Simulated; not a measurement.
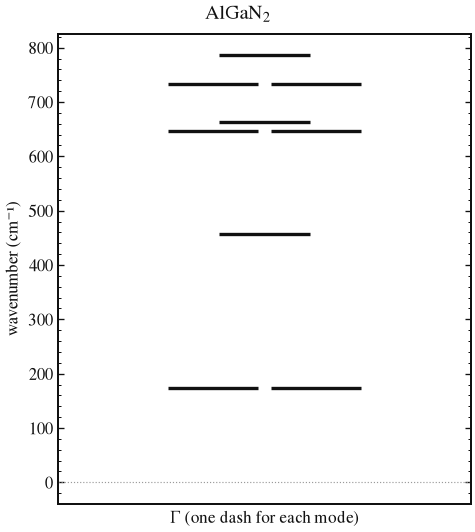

Plotted: zone-centre optical phonon frequencies (the three acoustic modes are left out) for AlGaN₂, space group P3m1 (No. 156).

Cell as given: a = 3.053 Å, b = 3.053 Å, c = 4.934 Å, α = 90.00°, β = 90.00°, γ = 120.00°; 4 atoms.

Computed with an electronic-structure code: harmonic phonon frequencies at the zone centre with atoms at rest in the given cell, without the long-range term of polar modes, the three translations left out, imaginary frequencies are negative; plane waves with PAW datasets, Γ-centred k mesh. Level: PBEsol, no spin polarisation.

- wave cutoff: 420 eV
- k mesh: 12×12×6
- occupations: fixed
- pressure: 22 GPa
- phonon method: linear response

This calculation gives: highest mode 785.6 cm⁻¹ and lowest optical mode 173.5 cm⁻¹.

Now the cell is expanded by 4.3 % in volume, to 10.39 Å³/atom, with shape and atoms relaxed (pressure 11 GPa against 22). How do these quantities change?

The highest mode falls from 785.6 to 744.4 cm⁻¹ (−5.2 %) and the lowest optical mode rises from 173.5 to 177.8 cm⁻¹ (+2.5 %). The shift of the highest mode amounts to a Grüneisen parameter of 1.27.

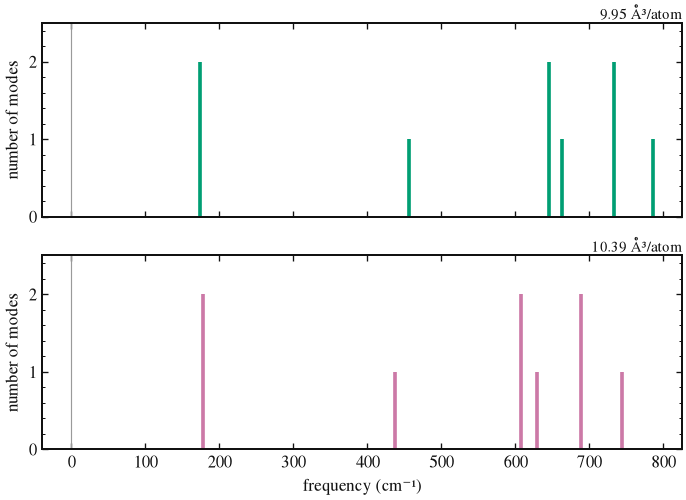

The two results together.

Timing: of two timed runs behind this (PBEsol phonon), the shorter took 2.6 min of wall time and the longer 2.7 min, on one thread of Intel Xeon 6975P-C (Granite Rapids). Launch command: `dft run input.yaml --threads 1 --pin off --max-ram 3072MiB --backend cpu --events-out ev --progress --plain --runs-dir out`. The hosts were shared, so the times are rough. The program was a development build.
